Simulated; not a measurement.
# Run report: Ti3HN3Cl, single-point calculation (part 1 of 2)

Ti3HN3Cl (slab, 32 atoms in the cell), computed with DFT PBE+D3(BJ), scalar-relativistic, plane waves, PAW, no spin polarisation.

The structure derives from an entry of the Crystallography Open Database. It belongs to a series of runs on one base structure; here: the slab at its places in the relaxed adsorbed structure. Figures and captions count atoms from 1; the log counts them from 0 in places.

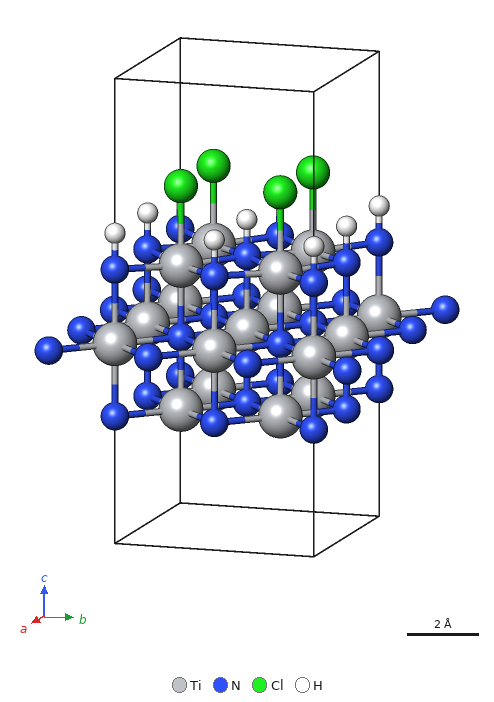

The structure as given in the input (ball-and-stick view of the cell of the calculation, with the vacuum cut short, seen slightly off an axis; bonded neighbours outside the cell are drawn too). An atom can appear more than once, as a periodic image.

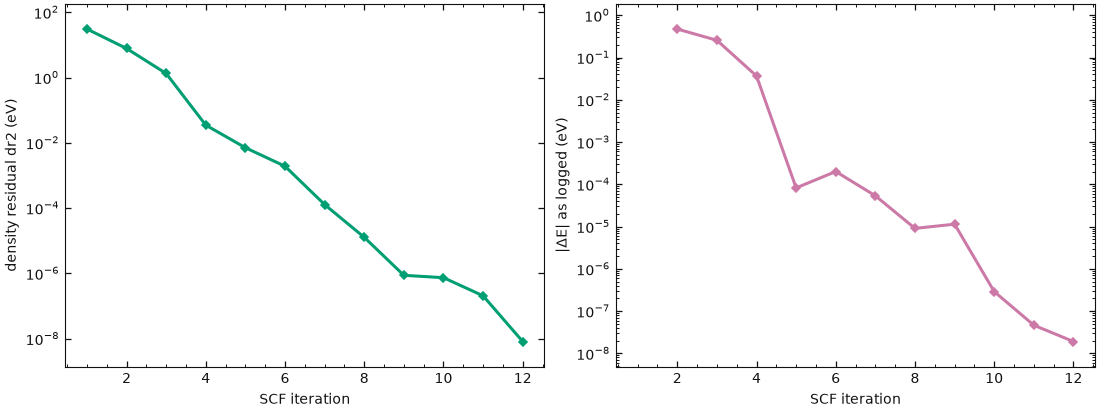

Convergence of the self-consistent field: density residual dr2 and size of the energy change against the SCF iteration. The residual falls at every step.

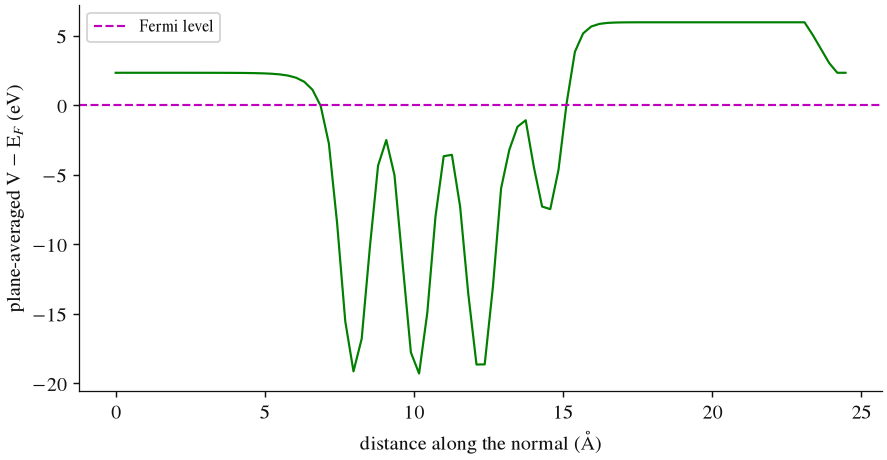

Plane average of the electrostatic potential energy of an electron across the cell, from the Fermi level. The vacuum level lies 5.97 eV above the Fermi level on the upper side and 2.34 eV on the lower.

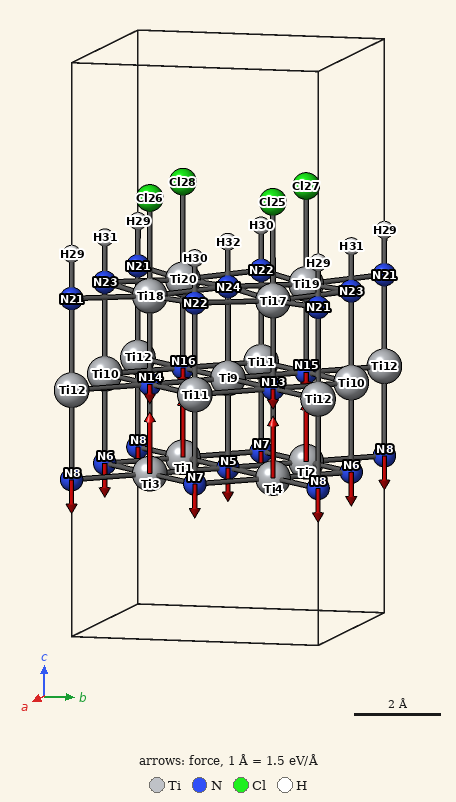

Forces on the atoms as red arrows (ball-and-stick view of the cell of the calculation, with the vacuum cut short, seen slightly off an axis; atoms are numbered from 1 in the order of the input); the smallest are left out. The largest act on Ti4 (2.21 eV/Å); Ti1, Ti2, Ti3 (2.20 eV/Å); N5, N6, N7, N8 (1.23 eV/Å); N13 (0.76 eV/Å), among others. The geometry is not a stationary point of this energy.

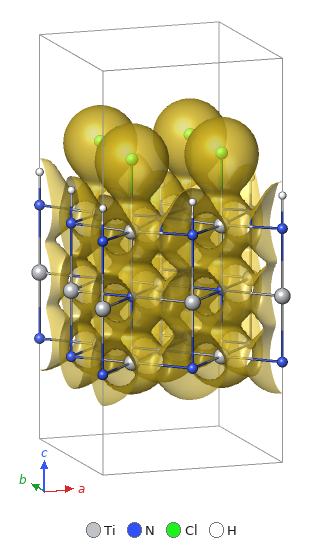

Isosurface of the valence electron density at 0.3 e/Å³ (yellow), seen slightly off an axis. Sticks mark near contacts. At this value the density is joined into sheets; it holds about 90 % of the electrons treated as valence (semicore included). On the grid the lowest density along these lines, outside the cores, is 2 e/Å³ (N–H, 1.05 Å), 0.56 e/Å³ (Ti–N, 2.07 Å), 0.53 e/Å³ (Ti–Cl, 2.30 Å) and 0.43 e/Å³ (Ti–N, 2.15 Å). In a PAW calculation such maps are meaningful between the atoms, not at the nuclei.

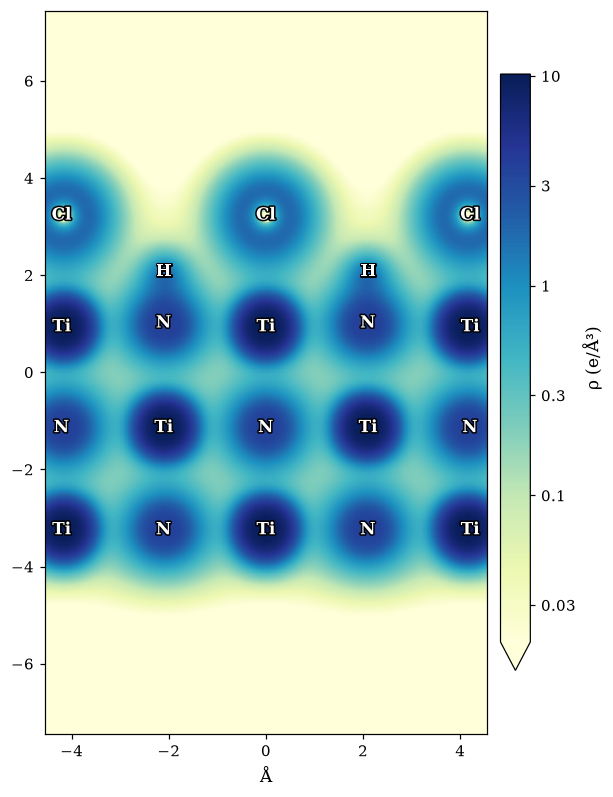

Valence electron density on the (11̄0) plane of the calculation cell, a cut from vacuum to vacuum. The section cuts through Ti, N, Cl and H sites. N–H (1.05 Å): ρ at the midpoint is about 2.7 e/Å³. Ti–N (2.08 Å): the density is about 0.55 e/Å³ at the midpoint. Ti–Cl (2.30 Å): ρ at the midpoint is about 0.57 e/Å³. Ti–N (2.15 Å): ρ at the midpoint is about 0.43 e/Å³. The density dies away to nearly zero in the vacuum.

The input and output of the run follow.

The input
```yaml
crystal:
  lattice:
    - [5.9476498272, 0.0, 0.0]
    - [0.0, 5.9476498272, 0.0]
    - [0.0, 0.0, 24.7456235249]
  atoms:
    - { symbol: Ti, position: [0.25, 0.25, 0.3232894896] }
    - { symbol: Ti, position: [0.25, 0.75, 0.3232894896] }
    - { symbol: Ti, position: [0.75, 0.25, 0.3232894896] }
    - { symbol: Ti, position: [0.75, 0.75, 0.3232894896] }
    - { symbol: "N", position: [0.5, 0.5, 0.3232894896] }
    - { symbol: "N", position: [0.5, 0.0, 0.3232894896] }
    - { symbol: "N", position: [0.0, 0.5, 0.3232894896] }
    - { symbol: "N", position: [0.0, 0.0, 0.3232894896] }
    - { symbol: Ti, position: [0.5, 0.5, 0.4082666073] }
    - { symbol: Ti, position: [0.5, 0.0, 0.4082666073] }
    - { symbol: Ti, position: [0.0, 0.5, 0.4082666073] }
    - { symbol: Ti, position: [0.0, 0.0, 0.4082666073] }
    - { symbol: "N", position: [0.75, 0.75, 0.4082666073] }
    - { symbol: "N", position: [0.75, 0.25, 0.4082666073] }
    - { symbol: "N", position: [0.25, 0.75, 0.4082666073] }
    - { symbol: "N", position: [0.25, 0.25, 0.4082666073] }
    - { symbol: Ti, position: [0.7500757985, 0.7500220319, 0.4917810489] }
    - { symbol: Ti, position: [0.7500143514, 0.2499658082, 0.4921678751] }
    - { symbol: Ti, position: [0.2500174419, 0.749965381, 0.4921505371] }
    - { symbol: Ti, position: [0.249971612, 0.2499264185, 0.4922434361] }
    - { symbol: "N", position: [-0.0001428513, -0.0002148857, 0.4953323362] }
    - { symbol: "N", position: [-0.0001194107, 0.5000680438, 0.495316582] }
    - { symbol: "N", position: [0.5001305716, -0.0001898747, 0.4953176232] }
    - { symbol: "N", position: [0.5001550976, 0.5000923656, 0.4953071663] }
    - { symbol: Cl, position: [0.7490849476, 0.7490048177, 0.5856255812] }
    - { symbol: Cl, position: [0.7499726203, 0.2498792554, 0.5851845057] }
    - { symbol: Cl, position: [0.2500806315, 0.7498815489, 0.5851781198] }
    - { symbol: Cl, position: [0.2500542433, 0.2499292244, 0.585139908] }
    - { symbol: H, position: [0.0004808949, 0.0005308407, 0.5378847142] }
    - { symbol: H, position: [0.0006259588, 0.4997574875, 0.5378766379] }
    - { symbol: H, position: [0.4997421157, 0.0007085146, 0.5378777403] }
    - { symbol: H, position: [0.4987537162, 0.4986870949, 0.5378632918] }
basis:
  ecutwfc: 420
kpoints:
  mp_grid: { grid: [3, 3, 1] }
hamiltonian:
  xc: pbe
  dispersion: d3bj
scf:
  occupations: { method: gaussian, width: 0.1 }
output:
  forces: true
  eigenvalues: true
  write_density: true
  volumetric_format: npy
efield:
  axis: 3
  dipole_correction: true
  ramp_width: 0.04
```

Launch command:
```bash
dft run input.yaml --threads 8 --pin off --max-ram 20480MiB --backend cpu --events-out ev --progress --plain --runs-dir out
```

Output
```
Engine: dft, x86_64-unknown-linux-gnu
Pseudopotentials: kind: paw
Pseudopotential: Ti, paw, valence charge 12, recommended cutoff 420 eV (normal), Ti.paw
Pseudopotential: N, paw, valence charge 5, recommended cutoff 420 eV (normal), N.paw
Pseudopotential: Cl, paw, valence charge 7, recommended cutoff 420 eV (normal), Cl.paw
Pseudopotential: H, paw, valence charge 1, recommended cutoff 420 eV (normal), H.paw
Functional definition: PBE
  parameter kappa = 0.804
  parameter beta = 0.06672455060314922
  exchange = pbe_x(kappa = kappa, mu = beta*pi^2/3)
  correlation = pbe_c(beta = beta)
Crystal: 32 atoms, lattice volume = 875.365 Å³
Basis set: ecut = 420 eV, 17059 PW (Γ), exchange–correlation on 80×80×360 points (8 copies of the dense FFT grid, shifted against one another)
Bands: 150, of which v1, the nominal top of the filled ones, is band 118 counted from 1 (117 counted from 0)
Symmetry: 1 space group operations
Space group: P1 (ITA 1), of the structure as read, at distance tolerance 9.6e-5 Å
k-points: 5 of 9 (time reversal used)
Non-local potential: Ti, projectors of the file, l = 0: 3, l = 1: 2, l = 2: 3, l = 3: 1
Non-local potential: N, projectors of the file, l = 0: 2, l = 1: 2, l = 2: 1
Non-local potential: Cl, projectors of the file, l = 0: 2, l = 1: 2, l = 2: 2
Non-local potential: H, projectors of the file, l = 0: 2, l = 1: 1
PAW form: soft (Blöchl's): semilocal exchange-correlation on the pseudo side does not see the compensation charge
PAW one-centre angular grid: Ti, 590 points (default); XC on 64 Gauss nodes
PAW one-centre angular grid: N, 110 points (default); XC on 64 Gauss nodes
PAW one-centre angular grid: Cl, 110 points (default); XC on 64 Gauss nodes
PAW one-centre angular grid: H, 110 points (default); XC on 64 Gauss nodes
Initial density: superposition of atomic densities (neutral atoms: chi_scale 0, normalization atom), corrected by the library's trained network
Initial wavefunctions: pseudopotential atomic-orbital guess
Functional: x = pbe(κ = 0.804, μ = 0.2195149727645171), c = pbe(β = 0.06672455060314922)
```

Time and hardware: a run of the PBE+D3(BJ) single point behind this (32 atoms in its input) took 16 s of wall time on 8 threads of Intel Xeon at 2.7 GHz, with a peak memory of 3 GiB. The host was shared, and the program was a development build.
